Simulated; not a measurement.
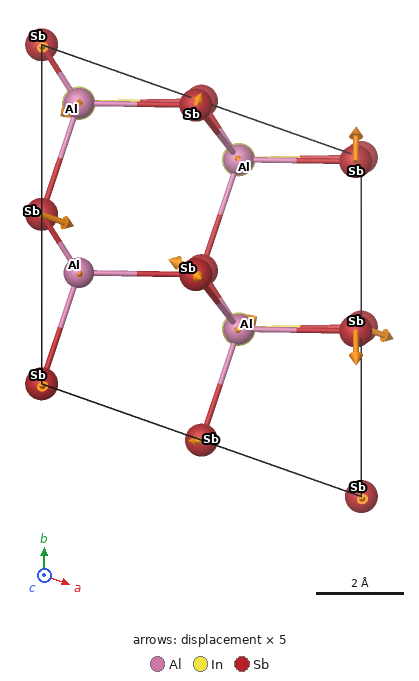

A relaxation of a defect cell of composition Al4In3Sb8. The starting structure is drawn; orange arrows show the displacements, 5 times their true length.

Style: ball-and-stick. Shown: the cell of the calculation (origin shifted), along the c axis.

Case: In vacancy, atoms relaxed.

Method: DFT PBE, scalar-relativistic, plane waves, PAW.

The input:
```yaml
crystal:
  lattice:
    - [9.0766373443, 0.0, 0.0]
    - [0.0, -9.0766373443, 0.0]
    - [-4.5383186722, 4.5383186722, -6.430710872]
  atoms:
    - { symbol: Al, position: [1.0, 0.5, 1.0] }
    - { symbol: Al, position: [1.0, 1.0, 1.0] }
    - { symbol: Al, position: [0.5, 0.5, 1.0] }
    - { symbol: Al, position: [0.5, 1.0, 1.0] }
    - { symbol: In, position: [1.0, 0.5, 0.5] }
    - { symbol: In, position: [0.5, 0.0, 0.5] }
    - { symbol: In, position: [0.5, 0.5, 0.5] }
    - { symbol: Sb, position: [0.3838067331, 0.1338067331, 0.7676134662] }
    - { symbol: Sb, position: [0.3838067331, 0.6338067331, 0.7676134662] }
    - { symbol: Sb, position: [0.8838067331, 0.1338067331, 0.7676134662] }
    - { symbol: Sb, position: [0.8838067331, 0.6338067331, 0.7676134662] }
    - { symbol: Sb, position: [0.8661932669, 0.1161932669, 0.2323865338] }
    - { symbol: Sb, position: [0.8661932669, 0.6161932669, 0.2323865338] }
    - { symbol: Sb, position: [0.3661932669, 0.1161932669, 0.2323865338] }
    - { symbol: Sb, position: [0.3661932669, 0.6161932669, 0.2323865338] }
basis:
  ecutwfc: 420
kpoints:
  mp_grid: { grid: [4, 4, 4] }
hamiltonian:
  xc: pbe
scf:
  occupations: { method: gaussian, width: 0.1 }
output:
  forces: true
  stress: true
  eigenvalues: true
  write_density: true
  write_potential: true
  elf: true
  volumetric_format: npy
relax:
  adjacent_minimum: "off"
  f_tol: 0.02
  max_steps: 50
```

Run as
```bash
dft run input.yaml --threads 4 --pin off --max-ram 9216MiB --backend cpu --events-out ev --progress --plain --runs-dir out
```

Describe the change and its energy.

Answer. After 3 geometry steps the energy has fallen by 0.105 eV per cell of the calculation. Largest force component: 0.33 eV/Å at the start, 0.0051 eV/Å at the end. The largest moves, 0.19 Å, are those of Sb8, Sb10, Sb12 and Sb13. Sb8 goes along −a. By element the largest moves are Sb 0.19 Å, In 0.15 Å, Al 0.02 Å. The cell stays as it was. Among the contacts that change: In5–Sb12 2.848 → 2.914 Å, In5–Sb11 2.848 → 2.876 Å, Al1–Sb10 2.717 → 2.738 Å, Al1–Sb11 2.717 → 2.728 Å. Bond angles that change, for instance: Sb8–In6–Sb10 105.6° → 114.9°, Sb8–Al3–Sb13 107.6° → 113.8°, Al1–Sb13–In5 109.4° → 104.0°.

The PBE relaxation behind this (15 atoms in its input) took 86 s of wall time on 4 threads of Arm Neoverse V2, with a peak memory of 1.7 GiB. The host was shared, so the time is rough. The program was a development build.
